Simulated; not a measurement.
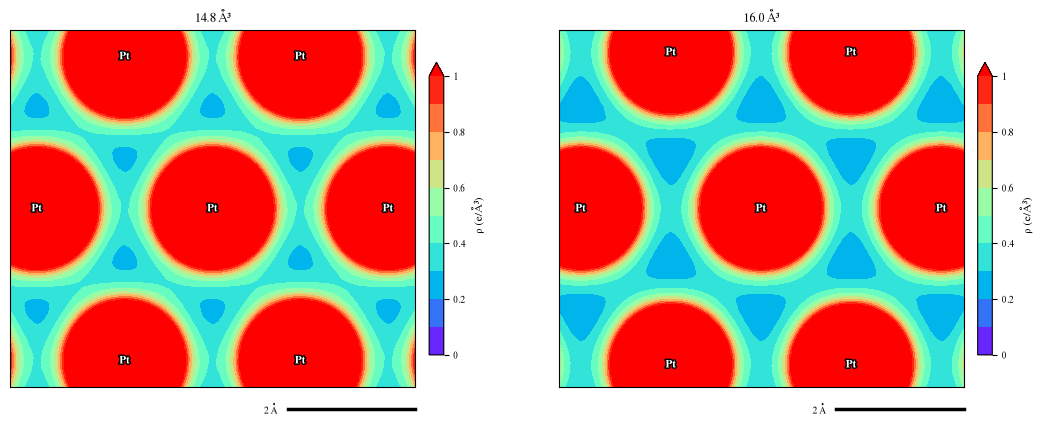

Pt. The valence charge density (pseudo) of cells scaled evenly to different volumes (given per atom above each panel), on the (010) plane of each (indices in the axes of the cell below), at one length scale and on one colour scale.

The calculation used Kohn-Sham DFT of a periodic cell, PBE, built-in PAW.

Core electrons are frozen (PAW), and the valence fields are smoothed inside the atomic spheres.

The largest cell:

```
Pt
1.0
     0.00000    1.99936    1.99936
     1.99936    0.00000    1.99936
     1.99936    1.99936    0.00000
Pt
1
Direct
  0.00000 0.00000 0.00000
```

| volume (Å³/atom) | Pt–Pt contact in the plane (Å) | ρ at its midpoint (e/Å³) | pressure (GPa) | 
| --- | --- | --- | --- |
| 14.78 | 2.755 | 0.386 | 16.7 | 
| 15.38 | 2.791 | ? | ? | 
| 15.98 | 2.828 | 0.339 | −4.9 | 

### Estimate the missing row, and compare with the calculation.

Over the known rows ln ρ falls by 1.78 per Å of Pt–Pt distance (the line through the two), which gives 0.362 e/Å³ at 2.791 Å; the calculation gives 0.360 e/Å³. For the pressure, a straight line in volume between the neighbouring rows gives 5.9 GPa; the calculation gives 4.6, lower because pressure rises ever faster on compression.

Timing: 3 timed runs behind this (PBE single point) needed 1.1 to 1.2 s of wall time each, on one thread of Intel Xeon at 2.3 GHz. Launch command: `dft run input.yaml --threads 1 --pin off --max-ram 3584MiB --backend cpu --events-out ev --progress --plain --runs-dir out`. The hosts were shared, so the times are rough. The program was a development build.
